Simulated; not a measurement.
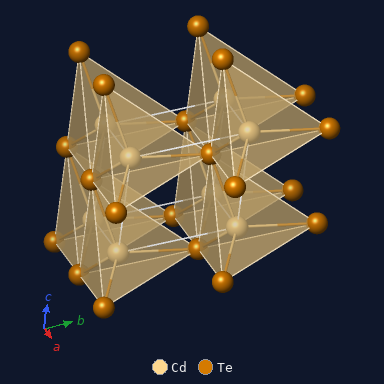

System: CdTe, space group F-43m (No. 216). The picture shows the cell.

Starting cell:
```xyz
2
Lattice="0.0000 3.2050 3.2050 3.2050 0.0000 3.2050 3.2050 3.2050 0.0000" Properties=species:S:1:pos:R:3 pbc="T T T"
Cd    0.0000    0.0000    0.0000
Te    4.8075    4.8075    4.8075
```

How it was computed, with an electronic-structure code: biaxial strain in the xy plane and strain along z of a crystal, fractional coordinates fixed, by plane-wave density functional theory with PAW datasets, free energies less that of the undisturbed cell, pressure positive in compression. Level: PBE, no spin polarisation.

wave cutoff 420 eV; k mesh 8×8×8; occupations Gaussian; smearing width 0.05 eV; k shift (0, 0, 0) (mesh steps); start as given.

What does the calculation give for the map of the energy change and pressure over strain zz and strain xx = yy? The grid: strain zz −0.03, −0.015, 0, 0.015, 0.03 ; strain xx = yy −0.03, −0.015, 0, 0.015, 0.03.

At the origin a neighbouring grid point lies 29 meV/atom lower, so the given structure isn't at the minimum of this landscape. The energy change is least, −40 meV/atom, at strain zz of 0.03 and strain xx = yy of 0.03, and largest, 126 meV/atom, at strain zz of −0.03 and strain xx = yy of −0.03. Near the origin the softest direction lies along strain zz, turned by about 25° so that strain xx = yy takes the opposite sign; the curvature across the valley is 12.6 times that along it. The pressure is least, 0.26 GPa, at strain zz of 0.03 and strain xx = yy of 0.03, and largest, 10.29 GPa, at strain zz of −0.03 and strain xx = yy of −0.03.

Energy change (meV/atom); rows strain xx = yy, columns strain zz:
```tsv
	-0.03	-0.015	0	0.015	0.03
-0.03	126	98	74	53	36
-0.015	73	50	31	15	3
0	32	15	0	-12	-20
0.015	2	-11	-21	-29	-34
0.03	-18	-27	-33	-38	-40
```

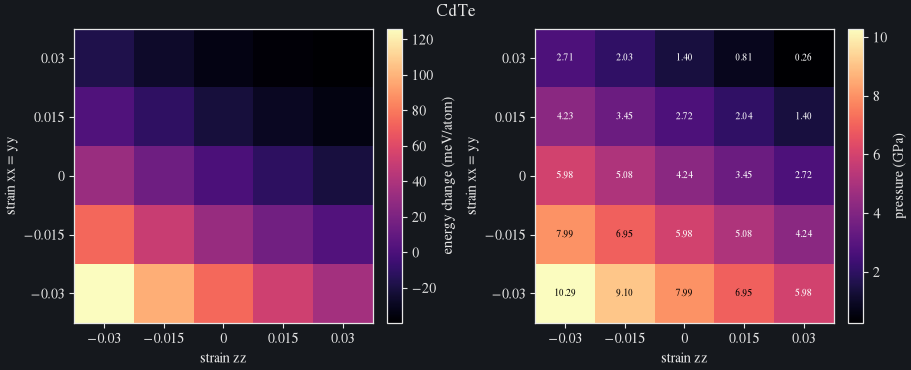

Note: reference crystal is not relaxed.

Timing: 25 of the runs behind this (PBE single point; inputs of 2 atoms) took 1.6 to 5.8 s of wall time each (median 4.3 s), on 1 to 2 threads of Arm Neoverse V2 or Intel Xeon Platinum 8488C (Sapphire Rapids). Launch command of the longest: `dft run input.yaml --threads 1 --pin off --max-ram 2560MiB --backend cpu --events-out ev --progress --plain --runs-dir out`. The hosts were shared, and the program was a development build.
